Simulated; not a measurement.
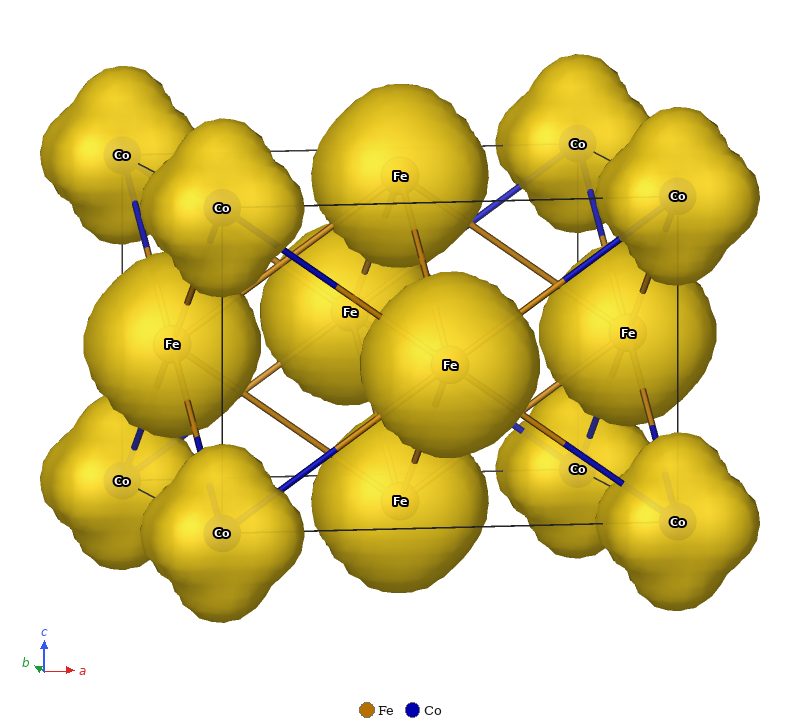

Figure. Fe₃Co. Isosurface of the spin density at +0.3 e/Å³ (yellow), seen slightly off an axis. Sticks mark near contacts.

Space group P4/mmm; a cell that goes back to a database of computed crystals (as listed there, or changed since), not necessarily the ambient phase; spin-polarised.

Theory: DFT r2SCAN, scalar-relativistic, plane waves, PAW.

> Where is the spin, and how is it ordered?

The largest spin moments sit on Fe: +2.9 μB (×2) and +2.7 μB; Co: +1.9 μB in one cell of 4 atoms: parallel main moments (a ferromagnetic arrangement) in this solution. The cell of the calculation (4 atoms) carries 9.8 μB of net spin moment.

Run time: a run of the r2SCAN single point behind this took 6.2 min (wall time) on one thread of Intel Xeon at 2.5 GHz (Skylake/Cascade Lake). Shared host; development build.
